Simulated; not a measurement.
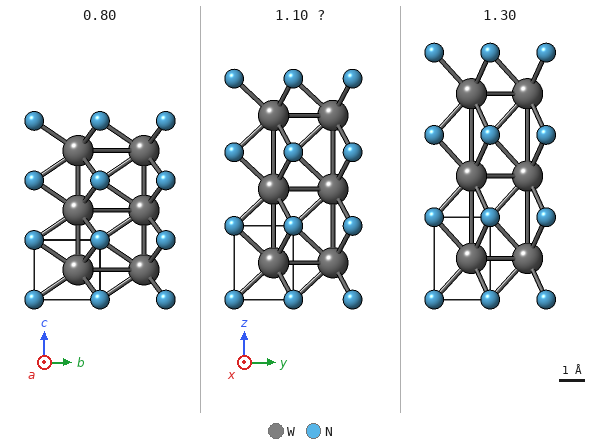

A crystal of WN (P-6m2): the ratio of the cell's length along z to its lengths across, counted as 1 for the reference, is changed at fixed volume (a c/a path), with the atoms kept at their fractional coordinates. x, y and z are the Cartesian axes of the input. A ball-and-stick model of the cell of the calculation, repeated 3 × 2 × 3 with one cell outlined, seen along the a axis.

Method: DFT PBEsol, scalar-relativistic, plane waves, PAW. (plane-wave cutoff 420 eV; k-point mesh 21 × 21 × 18; occupations gaussian; smearing width 0.15 eV; no spin polarisation). Energies (free energies at the smearing named) are counted from the cell as listed in its source, which wasn't relaxed.

| axial ratio over its reference value | ΔE (meV/atom) |
| --- | --- |
| 0.80 | 623 |
| 0.85 | 332 |
| 0.92 | 107 |
| 0.96 | 37 |
| 1.00 | 0 |
| 1.05 | −6 |
| 1.10 | ? |
| 1.20 | 201 |
| 1.30 | 524 |

### Estimate the missing energy from the other rows, and compare with the calculation.

A straight line between the two neighbours gives 63 meV/atom. A cubic through the four nearest rows (1.00, 1.05, 1.20, 1.30) gives, with Lagrange weights, (−0.3333)(0) + (1.0667)(−6) + (0.3333)(201) + (−0.0667)(524) = 26 meV/atom. The calculation gives 28 meV/atom, so the cubic is 2 meV/atom too low and the straight line 35 meV/atom too high, as the curve bends upwards here.

The whole profile:

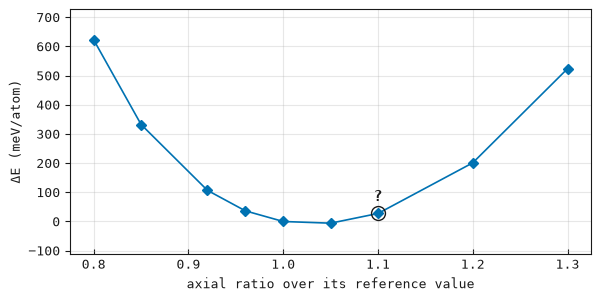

Time and hardware: 9 of the runs behind this (PBEsol single point; inputs of 2 atoms) took 7.3 to 11 s of wall time each (median 8.3 s), on one thread (processor not recorded). Launch command: `dft run input.yaml --threads 1 --pin off --max-ram 1228MiB --backend cpu --events-out ev --progress --plain --runs-dir out`. The program was a development build.
